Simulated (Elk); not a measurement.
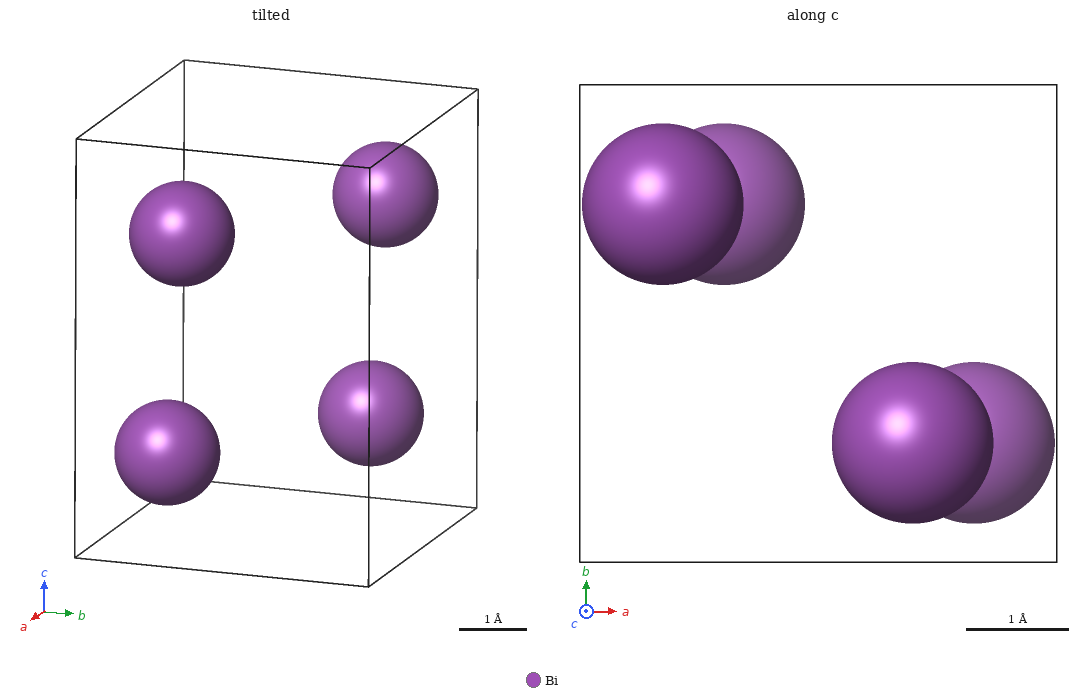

A spheres-only rendering, viewed slightly off an axis and along the c axis. The frame is the conventional unit cell; atoms at its boundary are shown with their periodic copies.

**Count the atoms in the cell.**

4 (bismuth), counting shared atoms by their share.

**Which Bravais lattice does it have?**

Primitive monoclinic.

**Which of the 230 space groups is it?**

P2_1/m (No. 11), with Bi on 2e and Bi on 2e.

The cell started as a structure listed in the Materials Project. The cell was then strained or its atoms displaced on purpose. Elk was used for an electronic-structure calculation on it.

The Elk run behind this (4 atoms in its input) needed 2.2 min of wall time on one thread of Intel Xeon 6975P-C (Granite Rapids). The command was `OMP_NUM_THREADS=1 elk`. The host was shared with other jobs, which can slow a run.
